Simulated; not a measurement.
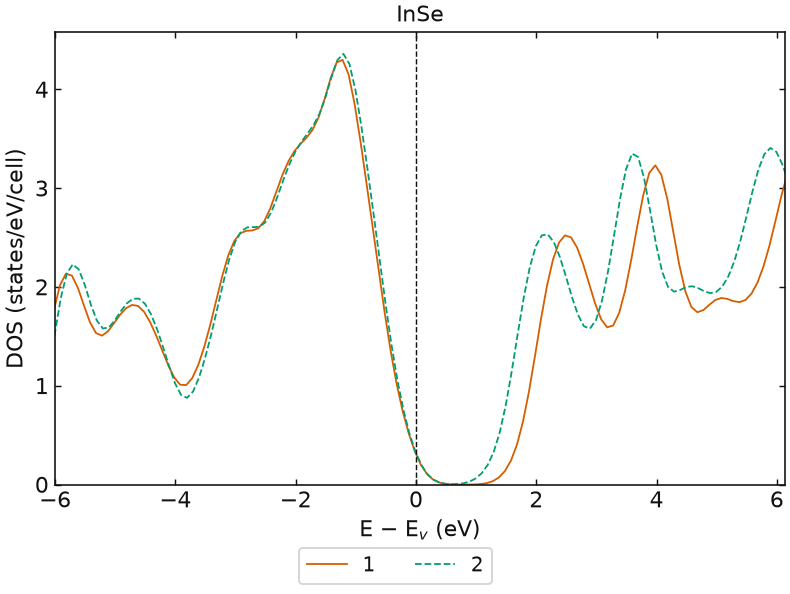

Total densities of states of InSe, space group C2/m, 4 atoms in the primitive cell (a = 6.18 Å, b = 6.18 Å, c = 5.07 Å, α = 108.68°, β = 108.68°, γ = 38.85°), by two methods on the same cell. The DOS curves are built from the levels of the k mesh with Gaussians 0.55 eV wide, which also blur the band edges; ripples of that width can come from the mesh. Each is counted from its own valence-band top.

Q: Which curve is which? The methods: PBE, r2SCAN.

A: 1 is r2SCAN; 2 is PBE. r2SCAN gives a gap of 1.51 eV and PBE gives a gap of 1.14 eV.

Settings. r2SCAN: built-in PAW, no spin polarisation, no spin-orbit coupling, 7×7×6 k mesh, 500 eV cutoff, Fermi-Dirac smearing of 0.05 eV. PBE: built-in PAW, no spin polarisation, no spin-orbit coupling, 7×7×6 k mesh, 420 eV cutoff, Fermi-Dirac smearing of 0.05 eV.

Gaps are the smallest over all k points computed. Spin-orbit coupling is left out, which matters for In and Se. LDA, GGA and most meta-GGA functionals understate gaps. The cell comes from a database of computed structures, and whether it is the stable form of this composition wasn't checked. r2SCAN: the PAW data sets were made with another functional.

Wall times with 4 atoms in the input: PBE band structure, 23 s on 2 threads of Intel Xeon at 2.7 GHz; r2SCAN band structure, 41 s on one thread of Intel Xeon at 2.3 GHz. The times give a sense of scale, and aren't a controlled comparison. The hosts were shared, so the times are rough. The program was a development build.
